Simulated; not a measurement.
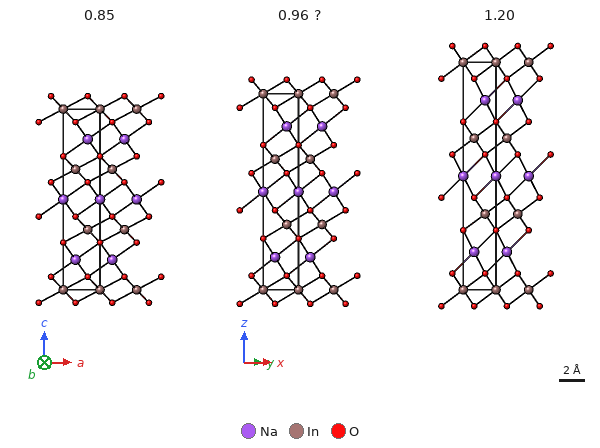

A scan of a crystal of NaInO2 (R-3m): the ratio of the cell's length along z to its lengths across, counted as 1 for the reference, is changed at fixed volume (a c/a path), with the atoms kept at their fractional coordinates. x, y and z are the Cartesian axes of the input. Style: ball-and-stick. Shown: the conventional cell (3 times the calculation's cell), repeated 2 × 2 × 1 with one cell outlined, along the b axis. Lengths and directions refer to the drawn axes.

These are results of an electronic-structure code, DFT PBE, scalar-relativistic, plane waves, PAW, not measurements. (plane-wave cutoff 420 eV; k-point mesh 12 × 12 × 12; occupations gaussian; smearing width 0.05 eV; no spin polarisation). Energies (free energies at the smearing named) are counted from the cell as listed in its source, which wasn't relaxed.

```
axial ratio over its reference value  E − E(ref) (meV/atom)
                                0.85                   78.2
                                0.92                   22.3
                                0.96                      ?
                                1.00                    0.0
                                1.10                   34.9
                                1.20                  135.7
```

> One row is withheld. What is its energy?

A straight line between the two neighbours gives 11.2 meV/atom. A cubic through the four nearest rows (0.85, 0.92, 1.00, 1.10) gives, with Lagrange weights, (−0.0853)(78.2) + (0.6111)(22.3) + (0.5133)(0.0) + (−0.0391)(34.9) = 5.6 meV/atom. The calculation gives 5.5 meV/atom, so the cubic is 0.1 meV/atom too high and the straight line 5.7 meV/atom too high, as the curve bends upwards here.

The whole profile:

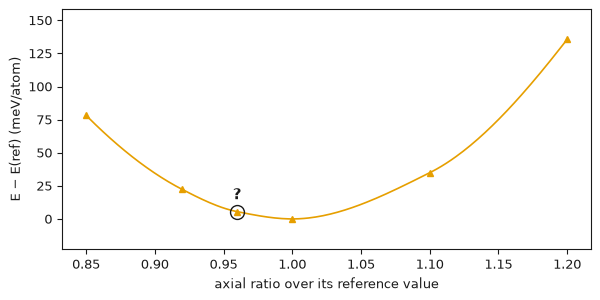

Cost: 6 of the runs behind this (PBE single point; inputs of 4 atoms) needed 14 to 16 s of wall time each (median 15 s), on one thread (processor not recorded). The program was a development build.
